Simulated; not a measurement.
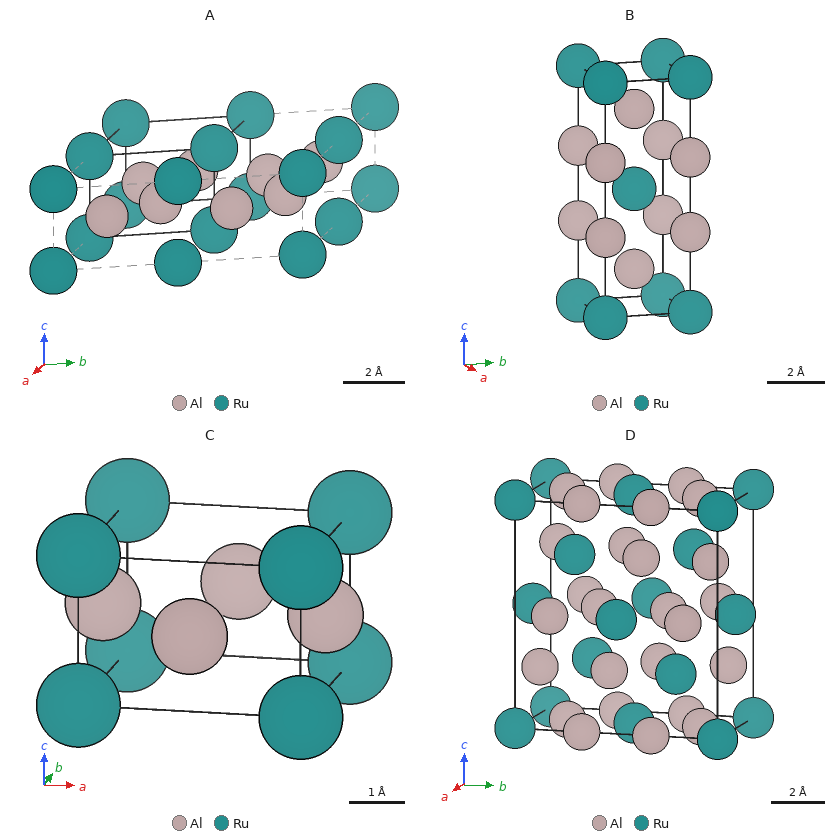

Four structures of Al2Ru, each relaxed to rest (conventional cells in solid outline, small ones repeated, each panel with its own scale). Method: DFT PBE, scalar-relativistic, plane waves, PAW, without spin polarisation.

**Name the structure in each panel.**

A: AlB₂ type, P6/mmm; B: 6 atoms a cell on a body-centred tetragonal lattice, I4/mmm; C: 3 atoms a cell on a primitive tetragonal lattice, P4/mmm; D: 24 atoms a cell on a face-centred orthorhombic lattice, Fddd.

**Which of these is lowest in energy, and how far above it do the others lie?**

D, then B (+31 meV/atom), C (+200 meV/atom) and A (+470 meV/atom), energies at zero smearing.

**Collect the results in a table.**

| panel | structure | E − E(lowest) (meV/atom) | volume (Å³/atom) | gap (eV) |
| --- | --- | --- | --- | --- |
| D | Fddd | 0 | 14.0 | 0.08 |
| B | I4/mmm | 31 | 14.0 | metal |
| C | P4/mmm | 200 | 17.0 | metal |
| A | P6/mmm | 470 | 14.3 | metal |

Some of these may be structure types tried for this composition rather than known phases, and the most stable form need not be among them. Gaps are taken on the k-mesh, the band path or extra points of each run.

Wall-clock times with 3 atoms in the input, where recorded: PBE cell relaxation, 23 s; PBE single point (2 runs), 46 to 79 s each. They ran on one thread of various Arm Neoverse and Intel Xeon processors. This isn't a like-for-like benchmark. The hosts were shared, and the program was a development build.
